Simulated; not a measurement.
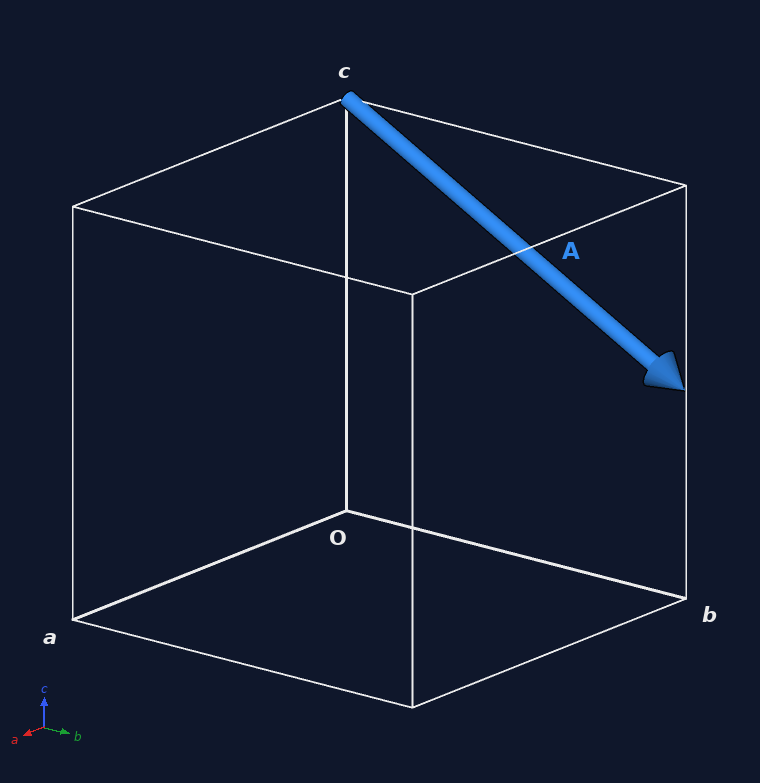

The arrow starts at a corner of the unit cell and ends on its surface; where a tip isn't a corner, dashed lines run from it parallel to the axes. Crystal: InP, a calculation's input that goes back to an entry of the Crystallography Open Database (an earlier step may have relaxed or displaced it). Symmetry computed with spglib at a tolerance of 0.002 Å; standard conventional cell.

a = 5.908 Å, b = 5.908 Å, c = 5.908 Å, α = 90.00°, β = 90.00°, γ = 90.00°.

> Give [uvw] of the arrow.

Arrow A runs from (0, 0, 1) to (0, 1, 1/2), so [0 2 −1].

> How long is the vector ua + vb + wc?

13.210 Å.

> In F-43m, No. 216, how many directions are equivalent to A (Laue class m-3m, both senses counted)?

24.

The r2SCAN single point behind this (2 atoms in its input) took 1.2 s (wall time) on 4 threads of AMD EPYC 7R43 (Zen 3). The host was shared with other jobs. The program was a development build.
